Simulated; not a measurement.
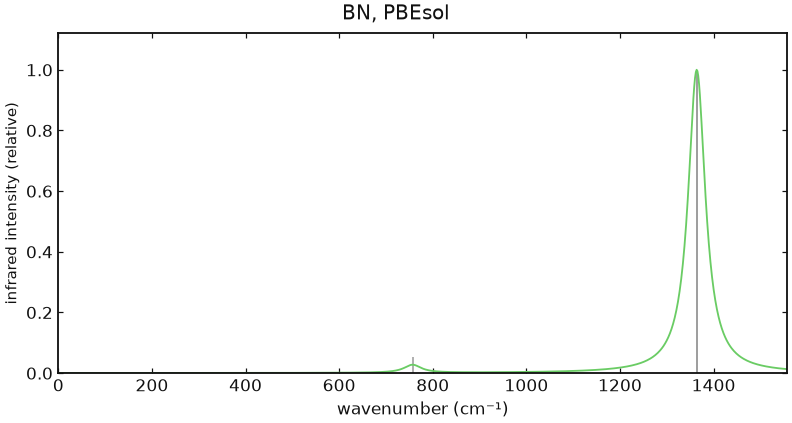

Computed with an electronic-structure code: infrared-active and silent optical phonons at the zone centre of an insulator with atoms at rest in the given cell, intensity summed over the level, zero macroscopic field, imaginary frequencies are negative; PAW. Level: PBEsol, no spin polarisation.

wave cutoff 420 eV; k mesh 12×12×12; occupations fixed; volume relative to the relaxed cell 0.98.

Structure:
```
CELL_PARAMETERS angstrom
0.00000 3.49957 2.16721
1.25230 0.00000 2.16721
1.25230 3.49957 0.00000
ATOMIC_POSITIONS crystal
B 0.00008 0.00008 0.99992
N 0.66662 0.66662 0.33338
```

**Figure.** Infrared spectrum of the zone-centre phonons for BN, space group Fmm2 (No. 42). Lines are broadened by Lorentzians of 45 cm⁻¹ full width; the spectrum is scaled to its strongest line. These are zero-field (TO) frequencies; inactive modes don't show.

The strongest infrared line is at 1364.2 cm⁻¹, followed by 1363.9 (100 % of it).

Input file:
```
crystal:
  lattice:
    - [0.0, 3.4995720454, 2.1672098003]
    - [1.2522985268, 0.0, 2.1672098003]
    - [1.2522985268, 3.4995720454, 0.0]
  atoms:
    - { symbol: B, position: [7.63418e-05, 7.63418e-05, 0.9999236582] }
    - { symbol: "N", position: [0.6666236482, 0.6666236482, 0.3333763518] }
basis:
  ecutwfc: 420
kpoints:
  mp_grid: { grid: [12, 12, 12] }
hamiltonian:
  xc: pbesol
scf:
  occupations: { method: fixed }
output:
  eigenvalues: true
phonons:
  method: dfpt
  dielectric: true
  rigid_motions: translations
  eigenvectors: true
```

Command:
```bash
dft run input.yaml --threads 1 --pin off --max-ram 3072MiB --backend cpu --events-out ev --progress --plain --runs-dir out
```

Cost: the PBEsol phonon run behind this needed 4.5 min on one thread of Intel Xeon at 2.5 GHz (Skylake/Cascade Lake), with a peak memory of 0.75 GiB. The host was shared, so the time is rough. The program was a development build.
